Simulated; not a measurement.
```yaml
crystal:
  lattice:
    - [5.28263, 0.22848, 0.00000]
    - [0.00000, 0.00000, -5.77330]
    - [-4.95874, 7.92401, 0.00000]
  atoms:
    - { symbol: Cs, position: [0.00000, 0.73529, 0.75000] }
    - { symbol: Cs, position: [0.00000, 0.26471, 0.25000] }
    - { symbol: I, position: [0.50000, 0.72585, 0.25000] }
    - { symbol: I, position: [0.50000, 0.27415, 0.75000] }
```

Space group P2/c; a structure from a database of computed crystals, not necessarily the ambient phase; changed on purpose from its base cell (strained and moved within a subgroup).

Theory: DFT PBEsol, scalar-relativistic, plane waves, PAW.

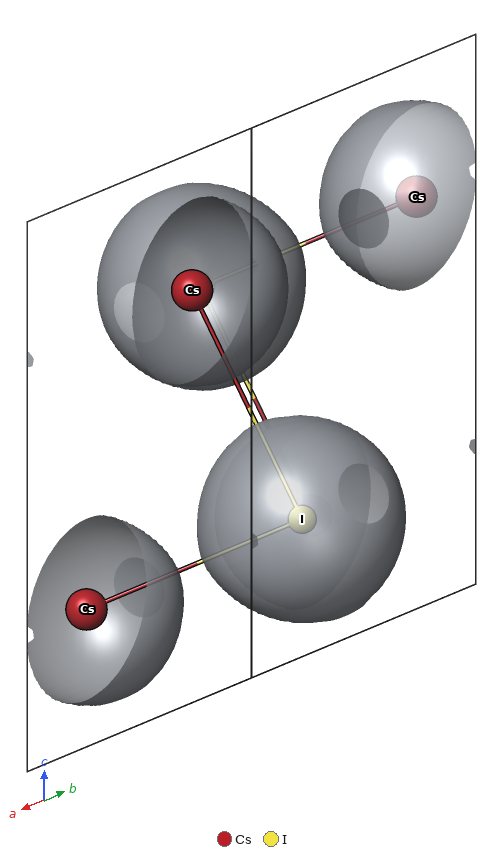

CsI. Isosurface of the valence pseudo-density at 0.1 e/Å³ (grey), seen along [110]. Sticks mark near contacts.

Core electrons are frozen (PAW), and the valence fields are smoothed inside the atomic spheres.

How is the density connected at this value?

At this value the density breaks into separate islands; it holds about 90 % of the electrons treated as valence (semicore included). It bridges none of the near contacts. It is pinched off along the shortest Cs–I (3.75 Å) and Cs–I (4.08 Å) contacts. On the grid the lowest density along these lines, outside the cores, is 0.08 e/Å³ (Cs–I, 3.75 Å) and 0.04 e/Å³ (Cs–I, 4.08 Å).

Run time: the PBEsol single point behind this (4 atoms in its input) took 43 s of wall time on one thread (processor not recorded). Command: `dft run input.yaml --threads 1 --pin off --max-ram 1331MiB --backend cpu --events-out ev --progress --plain --runs-dir out`. The program was a development build.
